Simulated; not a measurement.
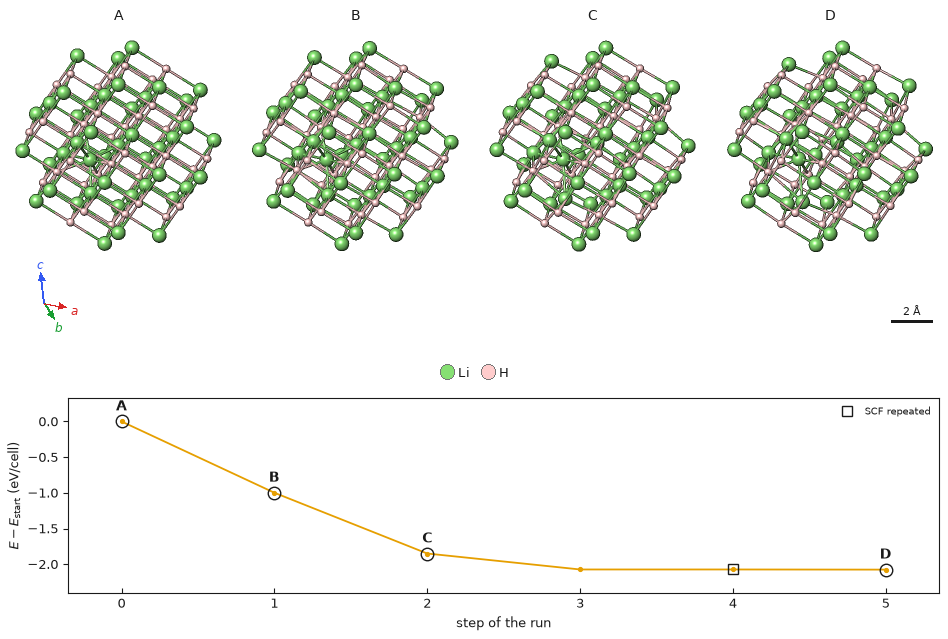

Frames of a relaxation of a defect cell of composition Li₁₇H₁₆, marked on the history of the run. Style: ball-and-stick. Shown: the atoms within 5.0 Å of the atom that moves most (axes of the cell of the calculation (origin shifted)), from a free direction.

Case: Li interstitial, charge +0, atoms relaxed.

The calculation used an electronic-structure code, DFT PBE, scalar-relativistic, plane waves, PAW. Settings: plane-wave cutoff 420 eV; k-point mesh 2 × 2 × 2; occupations gaussian; smearing width 0.02 eV; mesh shifted by (0.5, 0.5, 0.5); collinear spin; atoms relaxed in a fixed cell; force threshold 0.02 eV/Å; at most 60 steps.

### Describe the path.

After 4 accepted moves (5 points after the start) the energy has fallen by 2.076 eV per cell of the calculation. The largest force component goes from 1.9 to 0.017 eV/Å. 1 step only repeated the SCF at the same geometry. The largest moves, 0.44 Å, are those of Li atoms. By element the largest moves are Li 0.44 Å, H 0.07 Å. The lattice vectors keep their values. Near-neighbour distances that change, for instance: Li–Li 1.635 → 2.167 Å, Li–Li 1.681 → 2.168 Å, Li–Li 1.810 → 2.169 Å, Li–Li 1.830 → 2.169 Å. Near contacts open: Li–Li (1.64 → 2.17 Å). Among the angles between lasting bonds that change: H–Li–Li 129.1° → 115.2°, H–Li–H 90.0° → 103.4°, H–Li–Li 127.8° → 115.0°. From step 0 to 1: an H atom moves most (0.19 Å), energy −0.999 eV per cell of the calculation. From step 1 to 2: a Li atom moves most (0.20 Å), energy −0.852 eV per cell of the calculation. From step 2 to 5: Li atoms move most (0.16 Å), energy −0.226 eV per cell of the calculation.

```tsv
step	E − E(0), meV/atom	largest force component, eV/Å	note
0	0.00	1.9372	
1	-30.27	1.2869	
2	-56.07	0.5275	
3	-62.85	0.0271	
4	-62.85	0.0271	same geometry, SCF repeated
5	-62.91	0.0165
```

Limits of the set-up: the k-point mesh may be coarse for a cell with partly filled bands; the periodic images lie only 6.9 Å apart, so the values are limited by the cell's size.

The PBE relaxation behind this (33 atoms in its input) needed 25 s on 4 threads of Intel Xeon Platinum 8488C (Sapphire Rapids), with a peak memory of 0.7 GiB. Command: `dft run input.yaml --threads 4 --pin off --max-ram 8192MiB --backend cpu --events-out ev --progress --plain --runs-dir out`. The host was shared, and the program was a development build.
